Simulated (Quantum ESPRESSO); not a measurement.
## GeSe: band-structure run (part 1 of 2)

GeSe (Pnma, 8 atoms in the cell), computed with Kohn-Sham DFT of a periodic cell, PBEsol, GBRV 1.5 PBEsol, no spin polarisation (Quantum ESPRESSO 7.5).

The structure derives from an entry of the Crystallography Open Database.

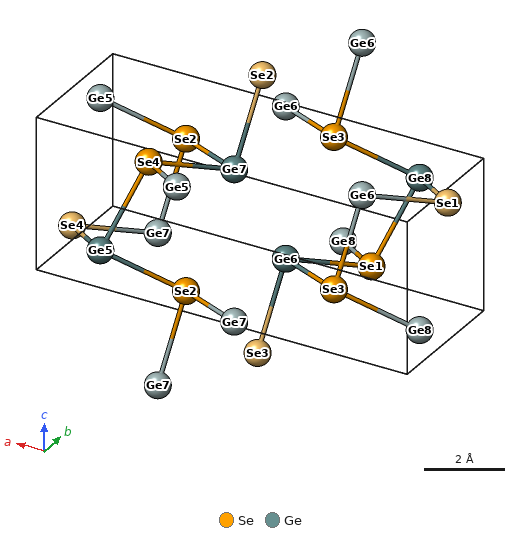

**Figure 1.** The structure (ball-and-stick view of the cell of the calculation, seen at an oblique angle; neighbours outside the cell are drawn fainter; atoms are numbered from 1 in the order of the input). Near neighbours in the crystal (not all of them lie inside the picture): Se has 3 Ge at 2.54 to 2.58 Å; Ge has 3 Se at 2.54 to 2.58 Å.

### Input
```
&CONTROL
  calculation = 'scf'
  prefix = 'pwscf'
  outdir = './tmp'
  pseudo_dir = './pseudo'
  tprnfor = .true.
  tstress = .true.
  disk_io = 'low'
/
&SYSTEM
  ibrav = 0
  celldm(1) = 8
  nat = 8
  ntyp = 2
  ecutwfc = 45
  ecutrho = 360
  nbnd = 52
  occupations = 'smearing'
  smearing = 'fd'
  degauss = 0.00367493
/
&ELECTRONS
  conv_thr = 1.6d-09
  electron_maxstep = 120
  mixing_beta = 0.5
/
ATOMIC_SPECIES
Se    78.9710 se_pbesol_v1.uspp.F.UPF
Ge    72.6300 ge_pbesol_v1.4.uspp.F.UPF
CELL_PARAMETERS alat
  2.5487681105890   0.0000000000000   0.0000000000000
  0.0000000000000   0.9023442245088   0.0000000000000
  0.0000000000000   0.0000000000000   1.0346250532326
ATOMIC_POSITIONS crystal
Se     0.1480000000    0.2500000000    0.5030000000
Se     0.6480000000    0.2500000000    0.9970000000
Se     0.3520000000    0.7500000000    0.0030000000
Se     0.8520000000    0.7500000000    0.4970000000
Ge     0.8790000000    0.2500000000    0.1060000000
Ge     0.3790000000    0.2500000000    0.3940000000
Ge     0.6210000000    0.7500000000    0.6060000000
Ge     0.1210000000    0.7500000000    0.8940000000
K_POINTS automatic
3 7 6 0 0 0
```

### File bands.in
```
&CONTROL
  calculation = 'bands'
  prefix = 'pwscf'
  outdir = './tmp'
  pseudo_dir = './pseudo'
  disk_io = 'low'
  verbosity = 'high'
/
&SYSTEM
  ibrav = 0
  celldm(1) = 8
  nat = 8
  ntyp = 2
  ecutwfc = 45
  ecutrho = 360
  nbnd = 52
  occupations = 'smearing'
  smearing = 'fd'
  degauss = 0.00367493
/
&ELECTRONS
  conv_thr = 1d-08
  electron_maxstep = 120
  mixing_beta = 0.5
  diago_full_acc = .true.
  startingwfc = 'random'
/
ATOMIC_SPECIES
Se    78.9710 se_pbesol_v1.uspp.F.UPF
Ge    72.6300 ge_pbesol_v1.4.uspp.F.UPF
CELL_PARAMETERS alat
  2.5487681105890   0.0000000000000   0.0000000000000
  0.0000000000000   0.9023442245088   0.0000000000000
  0.0000000000000   0.0000000000000   1.0346250532326
ATOMIC_POSITIONS crystal
Se     0.1480000000    0.2500000000    0.5030000000
Se     0.6480000000    0.2500000000    0.9970000000
Se     0.3520000000    0.7500000000    0.0030000000
Se     0.8520000000    0.7500000000    0.4970000000
Ge     0.8790000000    0.2500000000    0.1060000000
Ge     0.3790000000    0.2500000000    0.3940000000
Ge     0.6210000000    0.7500000000    0.6060000000
Ge     0.1210000000    0.7500000000    0.8940000000
K_POINTS crystal
60
 0.0000000000  0.0000000000  0.0000000000 1
 0.0000000000  0.0833333333  0.0000000000 1
 0.0000000000  0.1666666667  0.0000000000 1
 0.0000000000  0.2500000000  0.0000000000 1
 0.0000000000  0.3333333333  0.0000000000 1
 0.0000000000  0.4166666667  0.0000000000 1
 0.0000000000  0.5000000000  0.0000000000 1
 0.0000000000  0.5000000000  0.1000000000 1
 0.0000000000  0.5000000000  0.2000000000 1
 0.0000000000  0.5000000000  0.3000000000 1
 0.0000000000  0.5000000000  0.4000000000 1
 0.0000000000  0.5000000000  0.5000000000 1
 0.0000000000  0.4166666667  0.5000000000 1
 0.0000000000  0.3333333333  0.5000000000 1
 0.0000000000  0.2500000000  0.5000000000 1
 0.0000000000  0.1666666667  0.5000000000 1
 0.0000000000  0.0833333333  0.5000000000 1
 0.0000000000  0.0000000000  0.5000000000 1
 0.0000000000  0.0000000000  0.4000000000 1
 0.0000000000  0.0000000000  0.3000000000 1
 0.0000000000  0.0000000000  0.2000000000 1
 0.0000000000  0.0000000000  0.1000000000 1
 0.0000000000  0.0000000000  0.0000000000 1
 0.2500000000  0.0000000000  0.0000000000 1
 0.5000000000  0.0000000000  0.0000000000 1
 0.5000000000  0.0833333333  0.0000000000 1
 0.5000000000  0.1666666667  0.0000000000 1
 0.5000000000  0.2500000000  0.0000000000 1
 0.5000000000  0.3333333333  0.0000000000 1
 0.5000000000  0.4166666667  0.0000000000 1
 0.5000000000  0.5000000000  0.0000000000 1
 0.5000000000  0.5000000000  0.0833333333 1
 0.5000000000  0.5000000000  0.1666666667 1
 0.5000000000  0.5000000000  0.2500000000 1
 0.5000000000  0.5000000000  0.3333333333 1
 0.5000000000  0.5000000000  0.4166666667 1
 0.5000000000  0.5000000000  0.5000000000 1
 0.5000000000  0.4285714286  0.5000000000 1
 0.5000000000  0.3571428571  0.5000000000 1
 0.5000000000  0.2857142857  0.5000000000 1
 0.5000000000  0.2142857143  0.5000000000 1
 0.5000000000  0.1428571429  0.5000000000 1
 0.5000000000  0.0714285714  0.5000000000 1
 0.5000000000  0.0000000000  0.5000000000 1
 0.5000000000  0.0000000000  0.4285714286 1
 0.5000000000  0.0000000000  0.3571428571 1
 0.5000000000  0.0000000000  0.2857142857 1
 0.5000000000  0.0000000000  0.2142857143 1
 0.5000000000  0.0000000000  0.1428571429 1
 0.5000000000  0.0000000000  0.0714285714 1
 0.5000000000  0.0000000000  0.0000000000 1
 0.0000000000  0.0000000000  0.5000000000 1
 0.2500000000  0.0000000000  0.5000000000 1
 0.5000000000  0.0000000000  0.5000000000 1
 0.5000000000  0.5000000000  0.0000000000 1
 0.2500000000  0.5000000000  0.0000000000 1
 0.0000000000  0.5000000000  0.0000000000 1
 0.0000000000  0.5000000000  0.5000000000 1
 0.2500000000  0.5000000000  0.5000000000 1
 0.5000000000  0.5000000000  0.5000000000 1
```

Run on 2 threads of Intel Xeon @ 2.50GHz (Skylake/Cascade Lake), 12 GiB of memory available, shared host.

Command:
```bash
OMP_NUM_THREADS=1 mpirun -n 2 pw.x -nk 2 -in pw.in > pw.out
OMP_NUM_THREADS=1 mpirun -n 2 pw.x -nk 2 -in bands.in > bands.out
```

### Log
```
This program is part of the open-source Quantum ESPRESSO suite
     for quantum simulation of materials; please cite
         "P. Giannozzi et al., J. Phys.:Condens. Matter 21 395502 (2009);
         "P. Giannozzi et al., J. Phys.:Condens. Matter 29 465901 (2017);
         "P. Giannozzi et al., J. Chem. Phys. 152 154105 (2020);
          URL
     in publications or presentations arising from this work. More details at

     Message from routine setup:
     using ibrav=0 with symmetry is DISCOURAGED, use correct ibrav instead

     K-points division:     npool     =       2
     Subspace diagonalization in iterative solution of the eigenvalue problem:
     a serial algorithm will be used

     G-vector sticks info
     --------------------
     sticks:   dense  smooth     PW     G-vecs:    dense   smooth      PW
     Sum        4213    2125    615               140493    49727    7897

     Using Slab Decomposition

     bravais-lattice index     =            0
     lattice parameter (alat)  =       8.0000  a.u.
     unit-cell volume          =    1218.3036 (a.u.)^3
     number of atoms/cell      =            8
     number of atomic types    =            2
     number of electrons       =        80.00
     number of Kohn-Sham states=           52
     kinetic-energy cutoff     =      45.0000  Ry
     charge density cutoff     =     360.0000  Ry
     scf convergence threshold =      1.6E-09
     mixing beta               =       0.5000
     number of iterations used =            8  plain     mixing
     Exchange-correlation= SLA  PW   PSX  PSC
                           (   1   4  10   8   0   0   0)

     celldm(1)=   8.000000  celldm(2)=   0.000000  celldm(3)=   0.000000
     celldm(4)=   0.000000  celldm(5)=   0.000000  celldm(6)=   0.000000

     crystal axes: (cart. coord. in units of alat)
               a(1) = (   2.548768   0.000000   0.000000 )
               a(2) = (   0.000000   0.902344   0.000000 )
               a(3) = (   0.000000   0.000000   1.034625 )

     reciprocal axes: (cart. coord. in units 2 pi/alat)
               b(1) = (  0.392346  0.000000  0.000000 )
               b(2) = (  0.000000  1.108225  0.000000 )
               b(3) = (  0.000000  0.000000  0.966534 )

     PseudoPot. # 1 for Se read from file:
     se_pbesol_v1.uspp.F.UPF
     Pseudo is Ultrasoft + core correction, Zval =  6.0
     Generated by new atomic code, or converted to UPF format
     Using radial grid of  877 points,  6 beta functions with:
                l(1) =   0
                l(2) =   0
                l(3) =   1
                l(4) =   1
                l(5) =   2
                l(6) =   2
     Q(r) pseudized with  8 coefficients,  rinner =    1.300   1.300   1.300
                                                       1.300   1.300

     PseudoPot. # 2 for Ge read from file:
     ge_pbesol_v1.4.uspp.F.UPF
     Pseudo is Ultrasoft + core correction, Zval = 14.0
     Generated by new atomic code, or converted to UPF format
     Using radial grid of  873 points,  6 beta functions with:
                l(1) =   0
                l(2) =   0
                l(3) =   1
                l(4) =   1
                l(5) =   2
                l(6) =   2
     Q(r) pseudized with  8 coefficients,  rinner =    1.400   1.400   1.400
                                                       1.400   1.400

     atomic species   valence    mass     pseudopotential
     Se                6.00    78.97100     Se( 1.00)
     Ge               14.00    72.63000     Ge( 1.00)

      8 Sym. Ops., with inversion, found ( 6 have fractional translation)

   Cartesian axes

     site n.     atom                  positions (alat units)
         1        Se     tau(   1) = (   0.3772177   0.2255861   0.5204164  )
         2        Se     tau(   2) = (   1.6516017   0.2255861   1.0315212  )
         3        Se     tau(   3) = (   0.8971664   0.6767582   0.0031039  )
         4        Se     tau(   4) = (   2.1715504   0.6767582   0.5142087  )
         5        Ge     tau(   5) = (   2.2403672   0.2255861   0.1096703  )
         6        Ge     tau(   6) = (   0.9659831   0.2255861   0.4076423  )
         7        Ge     tau(   7) = (   1.5827850   0.6767582   0.6269828  )
         8        Ge     tau(   8) = (   0.3084009   0.6767582   0.9249548  )

     number of k points=    32  Fermi-Dirac smearing, width (Ry)=  0.0037
                       cart. coord. in units 2pi/alat
        k(    1) = (   0.0000000   0.0000000   0.0000000), wk =   0.0158730
        k(    2) = (   0.0000000   0.0000000   0.1610890), wk =   0.0317460
        k(    3) = (   0.0000000   0.0000000   0.3221779), wk =   0.0317460
        k(    4) = (   0.0000000   0.0000000  -0.4832669), wk =   0.0158730
        k(    5) = (   0.0000000   0.1583178   0.0000000), wk =   0.0317460
        k(    6) = (   0.0000000   0.1583178   0.1610890), wk =   0.0634921
        k(    7) = (   0.0000000   0.1583178   0.3221779), wk =   0.0634921
        k(    8) = (   0.0000000   0.1583178  -0.4832669), wk =   0.0317460
        k(    9) = (   0.0000000   0.3166356   0.0000000), wk =   0.0317460
        k(   10) = (   0.0000000   0.3166356   0.1610890), wk =   0.0634921
        k(   11) = (   0.0000000   0.3166356   0.3221779), wk =   0.0634921
        k(   12) = (   0.0000000   0.3166356  -0.4832669), wk =   0.0317460
        k(   13) = (   0.0000000   0.4749534   0.0000000), wk =   0.0317460
        k(   14) = (   0.0000000   0.4749534   0.1610890), wk =   0.0634921
        k(   15) = (   0.0000000   0.4749534   0.3221779), wk =   0.0634921
        k(   16) = (   0.0000000   0.4749534  -0.4832669), wk =   0.0317460
        k(   17) = (   0.1307821   0.0000000   0.0000000), wk =   0.0317460
        k(   18) = (   0.1307821   0.0000000   0.1610890), wk =   0.0634921
        k(   19) = (   0.1307821   0.0000000   0.3221779), wk =   0.0634921
        k(   20) = (   0.1307821   0.0000000  -0.4832669), wk =   0.0317460
        k(   21) = (   0.1307821   0.1583178   0.0000000), wk =   0.0634921
        k(   22) = (   0.1307821   0.1583178   0.1610890), wk =   0.1269841
        k(   23) = (   0.1307821   0.1583178   0.3221779), wk =   0.1269841
        k(   24) = (   0.1307821   0.1583178  -0.4832669), wk =   0.0634921
        k(   25) = (   0.1307821   0.3166356   0.0000000), wk =   0.0634921
        k(   26) = (   0.1307821   0.3166356   0.1610890), wk =   0.1269841
        k(   27) = (   0.1307821   0.3166356   0.3221779), wk =   0.1269841
        k(   28) = (   0.1307821   0.3166356  -0.4832669), wk =   0.0634921
        k(   29) = (   0.1307821   0.4749534   0.0000000), wk =   0.0634921
        k(   30) = (   0.1307821   0.4749534   0.1610890), wk =   0.1269841
        k(   31) = (   0.1307821   0.4749534   0.3221779), wk =   0.1269841
        k(   32) = (   0.1307821   0.4749534  -0.4832669), wk =   0.0634921

     Dense  grid:   140493 G-vectors     FFT dimensions: ( 128,  48,  50)

     Smooth grid:    49727 G-vectors     FFT dimensions: (  90,  32,  36)

     Initial potential from superposition of free atoms

     starting charge      79.9965, renormalised to      80.0000
     Starting wfcs are   52 randomized atomic wfcs

     Self-consistent Calculation

     iteration #  1     ecut=    45.00 Ry     beta= 0.50
     Davidson diagonalization with overlap
     ethr =  1.00E-02,  avg # of iterations =  3.1

     Threshold (ethr) on eigenvalues was too large:
     Diagonalizing with lowered threshold

     Davidson diagonalization with overlap
     ethr =  1.20E-04,  avg # of iterations =  4.4

     total energy              =   -1026.09375294 Ry
     estimated scf accuracy    <       0.09412115 Ry

     iteration #  2     ecut=    45.00 Ry     beta= 0.50
     Davidson diagonalization with overlap
     ethr =  1.18E-04,  avg # of iterations =  2.0

     total energy              =   -1026.10889672 Ry
     estimated scf accuracy    <       0.01808571 Ry

     iteration #  3     ecut=    45.00 Ry     beta= 0.50
     Davidson diagonalization with overlap
     ethr =  2.26E-05,  avg # of iterations =  2.1

     total energy              =   -1026.11138703 Ry
     estimated scf accuracy    <       0.00300901 Ry

     iteration #  4     ecut=    45.00 Ry     beta= 0.50
     Davidson diagonalization with overlap
     ethr =  3.76E-06,  avg # of iterations =  3.0

     total energy              =   -1026.11163155 Ry
     estimated scf accuracy    <       0.00017317 Ry

     iteration #  5     ecut=    45.00 Ry     beta= 0.50
     Davidson diagonalization with overlap
     ethr =  2.16E-07,  avg # of iterations =  4.8

     total energy              =   -1026.11173594 Ry
     estimated scf accuracy    <       0.00000923 Ry

     iteration #  6     ecut=    45.00 Ry     beta= 0.50
     Davidson diagonalization with overlap
     ethr =  1.15E-08,  avg # of iterations =  2.8

     total energy              =   -1026.11173874 Ry
     estimated scf accuracy    <       0.00000051 Ry

     iteration #  7     ecut=    45.00 Ry     beta= 0.50
     Davidson diagonalization with overlap
     ethr =  6.42E-10,  avg # of iterations =  5.9

     total energy              =   -1026.11173929 Ry
     estimated scf accuracy    <       0.00000003 Ry

     iteration #  8     ecut=    45.00 Ry     beta= 0.50
     Davidson diagonalization with overlap
     ethr =  4.32E-11,  avg # of iterations =  3.3

     total energy              =   -1026.11173930 Ry
     estimated scf accuracy    <          4.4E-09 Ry

     iteration #  9     ecut=    45.00 Ry     beta= 0.50
     Davidson diagonalization with overlap
     ethr =  5.45E-12,  avg # of iterations =  4.2

     End of self-consistent calculation

          k = 0.0000 0.0000 0.0000 (  6201 PWs)   bands (ev):

   -17.1193 -17.1153 -17.1140 -17.1137 -17.1123 -17.1122 -17.1111 -17.1104
   -17.0939 -17.0926 -17.0894 -17.0877 -17.0872 -17.0863 -17.0725 -17.0714
   -17.0705 -17.0693 -17.0680 -17.0671  -7.2339  -6.8474  -5.7532  -5.1266
    -0.8064  -0.0984   1.4371   2.0118   2.0418   3.4920   3.6841   3.8586
     4.0026   4.4706   5.3772   5.5541   6.1022   6.3218   6.6004   7.3385
     8.0153  10.0084  10.0870  10.1386  10.4408  10.8394  10.8902  11.6804
    12.3329  12.7745  13.1399  13.5058

          k = 0.0000 0.0000 0.1611 (  6198 PWs)   bands (ev):

   -17.1189 -17.1150 -17.1143 -17.1140 -17.1128 -17.1121 -17.1113 -17.1107
   -17.0931 -17.0916 -17.0892 -17.0878 -17.0869 -17.0865 -17.0723 -17.0715
   -17.0702 -17.0695 -17.0684 -17.0674  -7.0975  -6.7189  -5.7525  -5.1911
    -1.2164  -0.2538   0.6969   1.4560   2.1204   3.7940   4.1674   4.3002
     4.6206   4.6224   5.4459   5.9433   6.0955   6.1224   6.7868   7.2522
     8.1584   9.4627  10.0197  10.1203  10.2671  10.3871  11.2341  11.3269
    11.6175  12.4457  12.8654  12.8742

          k = 0.0000 0.0000 0.3222 (  6224 PWs)   bands (ev):

   -17.1177 -17.1148 -17.1146 -17.1142 -17.1138 -17.1122 -17.1120 -17.1113
   -17.0912 -17.0896 -17.0886 -17.0882 -17.0871 -17.0869 -17.0717 -17.0712
   -17.0701 -17.0696 -17.0694 -17.0680  -6.7211  -6.3633  -5.8596  -5.4392
    -1.6576  -0.5653  -0.4467   0.5761   2.5676   4.1754   4.6229   5.0269
     5.2082   5.4540   5.5071   5.8281   5.9465   6.8851   6.9269   7.4393
     8.4653   8.7844   8.9847   9.4816   9.7482  10.3684  10.5528  10.6431
    11.1430  11.6880  12.3379  13.5320

          k = 0.0000 0.0000-0.4833 (  6238 PWs)   bands (ev):

   -17.1162 -17.1162 -17.1145 -17.1145 -17.1130 -17.1130 -17.1119 -17.1119
   -17.0893 -17.0893 -17.0879 -17.0879 -17.0878 -17.0878 -17.0709 -17.0709
   -17.0705 -17.0705 -17.0688 -17.0688  -6.2281  -6.2281  -5.8803  -5.8803
    -1.4456  -1.4456  -0.1750  -0.1750   3.3787   3.3787   5.2029   5.2029
     5.5388   5.5388   6.0295   6.0295   6.3909   6.3909   7.0225   7.0225
     8.7256   8.7256   9.4864   9.4864   9.4994   9.4994   9.9520   9.9520
    10.7955  10.7955  13.4518  13.4518

          k = 0.0000 0.1583 0.0000 (  6203 PWs)   bands (ev):

   -17.1177 -17.1156 -17.1149 -17.1133 -17.1121 -17.1117 -17.1112 -17.1098
   -17.0936 -17.0926 -17.0889 -17.0889 -17.0880 -17.0850 -17.0745 -17.0719
   -17.0707 -17.0689 -17.0676 -17.0659  -7.0826  -6.7083  -5.6598  -5.0930
    -0.9719  -0.3278   1.3151   1.4365   2.0531   3.5907   3.6674   3.9928
     4.0791   4.1855   5.4369   5.6166   5.7363   6.5919   6.6523   7.1552
     8.1798   9.6388  10.1365  10.4559  10.6138  10.7338  11.1689  11.2076
    11.5278  12.4178  12.8462  12.8771

          k = 0.0000 0.1583 0.1611 (  6221 PWs)   bands (ev):

   -17.1175 -17.1155 -17.1153 -17.1134 -17.1123 -17.1118 -17.1115 -17.1099
   -17.0930 -17.0917 -17.0890 -17.0885 -17.0880 -17.0850 -17.0743 -17.0721
   -17.0706 -17.0687 -17.0680 -17.0661  -6.9499  -6.5843  -5.6611  -5.1514
    -1.2536  -0.3622   0.6398   1.1842   2.1989   3.1397   3.4118   4.3909
     4.8694   4.8822   5.0830   5.5438   6.2039   6.3110   6.9043   7.1392
     8.3312   9.2018   9.6540   9.8507  10.6164  10.6976  11.2997  11.3412
    11.8307  12.1484  12.2904  13.2094

          k = 0.0000 0.1583 0.3222 (  6208 PWs)   bands (ev):
```

Time and hardware: the PBEsol band structure behind this (8 atoms in its input) took 8.2 min of wall time on 2 MPI ranks of Intel Xeon Platinum 8259CL (Skylake/Cascade Lake). The machine was shared, so the time is rough.
